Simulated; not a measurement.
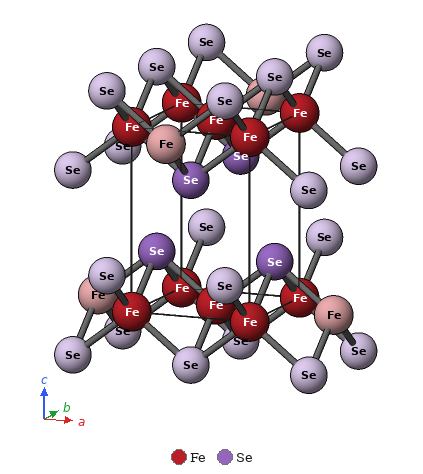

Ball-and-stick representation of a periodic structure, projected slightly off an axis. Atoms at the boundary of the conventional unit cell (the box) are drawn once for each face, edge or corner they touch. Atoms of adjacent cells appear where they bond to atoms in the box, in fainter colours. Cell: a = 3.63 Å, b = 3.63 Å, c = 5.35 Å, α = 90.00°, β = 90.00°, γ = 90.00°.

The structure was taken from a measured structure from the Crystallography Open Database. Earlier steps of the study may have refined or changed the cell and positions. It went into a calculation with the program.

Give a description of the structure.

The structure is one of FeSe. Space group: P4/nmm (No. 129). Lattice: primitive tetragonal. With Z = 2, the cell contains 2 Fe, 2 Se. The Fe atoms are each bonded to four Se in a tetrahedral arrangement at about 2.3 Å. Se is linked to four Fe at about 2.3 Å. Some metal-metal contacts may not be counted. The contacts within bonding distance build FeSe layers parallel to (001).

Calculation details: DFT PBE+D3(BJ), scalar-relativistic, plane waves, PAW; wavefunction cutoff 420 eV, k-point mesh 12×12×8, Gaussian smearing of 0.1 eV, no spin polarisation (a spin-restricted run, not always the ground state).

What is the electronic character?

No gap: in this calculation bands cross the Fermi level.

How are the electrons shared out in a Bader analysis?

Fe +0.39 e; Se -0.39 e.

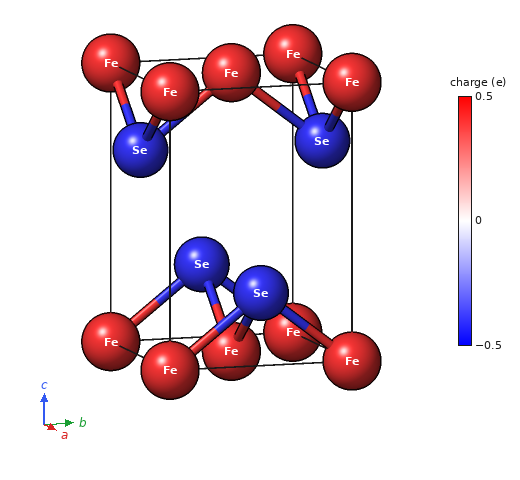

The atoms coloured by those charges. The run's cell of 4 atoms is drawn.

Do the forces and the stress vanish for this geometry?

Yes. All forces vanish to within 0.01 eV/Å. The pressure is 0.0 GPa, close to zero.

Cost: the run behind this (4 atoms in its input, 2 SCF iterations) took 1.9 min of wall time on one thread of Arm Neoverse V1. Launch command: `dft run input.yaml --threads 1 --pin off --max-ram 2560MiB --backend cpu --events-out ev --progress --plain --runs-dir out`. The host was shared, so the time is rough. The program was a development build.
